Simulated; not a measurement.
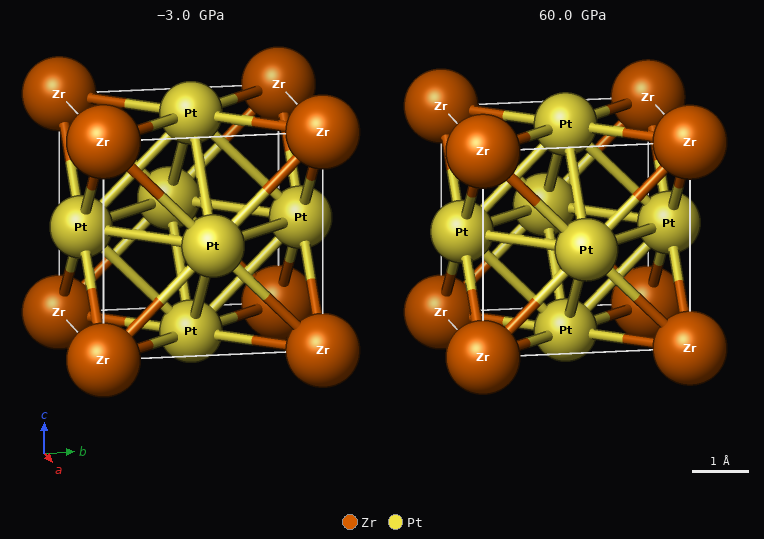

Crystalline ZrPt₃ (set up in Pm-3m), relaxed (cell and atoms) at several target pressures. The picture shows the first and the last member. The picture is a ball-and-stick view of the cell of the calculation, seen slightly off an axis.

Computed with an electronic-structure code: DFT PBEsol, scalar-relativistic, plane waves, PAW. Set-up: plane-wave cutoff 420 eV; k-point mesh 10 × 10 × 10 at −3.0 to 30.0, 12 × 12 × 12 at 60.0 GPa; occupations gaussian; smearing width 0.1 eV; no spin polarisation; cell and atoms relaxed; force threshold 0.008 eV/Å.

```tsv
pressure (GPa)	volume (Å³/atom)	a (Å)
−3.0	16.160	4.013
0.0	15.964	3.997
3.0	15.777	3.981
8.0	?	?
15.0	15.142	3.927
30.0	14.513	3.872
60.0	13.579	3.787
```

### Fill in the missing row.

Murnaghan's form V = V₀(1 + B′P/B₀)^(−1/B′), with V₀ = 15.964 Å³ from the row at zero pressure, fits the other rows with B₀ = 251 GPa and B′ = 4.53 (largest miss 0.003 Å³). At 8.0 GPa it gives 15.964 × (1 + 4.53 × 8.0/251)^(−1/4.53) = 15.496 Å³ per atom. The calculation gives 15.494 Å³/atom (a = 3.957 Å). The estimate is 0.002 Å³/atom too high. From the first member to the last: Pt–Zr 2.838 → 2.678 Å, Pt–Pt 2.838 → 2.678 Å.

The whole series:

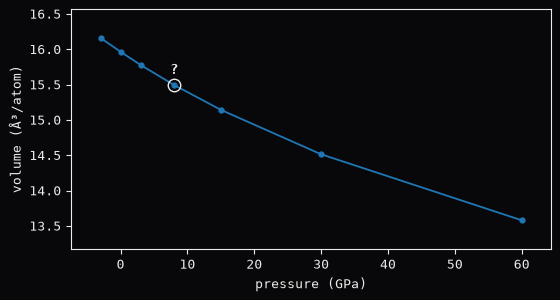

Whether another phase lies lower wasn't checked.

Run times: 7 of the runs behind this (inputs of 4 atoms) took 26 to 39 s of wall time each (median 35 s), on one thread of Arm Neoverse V1 or Arm Neoverse V2. Of these: PBEsol cell relaxation, 35 s. Launch command: `dft run input.yaml --threads 1 --pin off --max-ram 2560MiB --backend cpu --events-out ev --progress --plain --runs-dir out`. The hosts were shared, so the times are rough. The program was a development build.
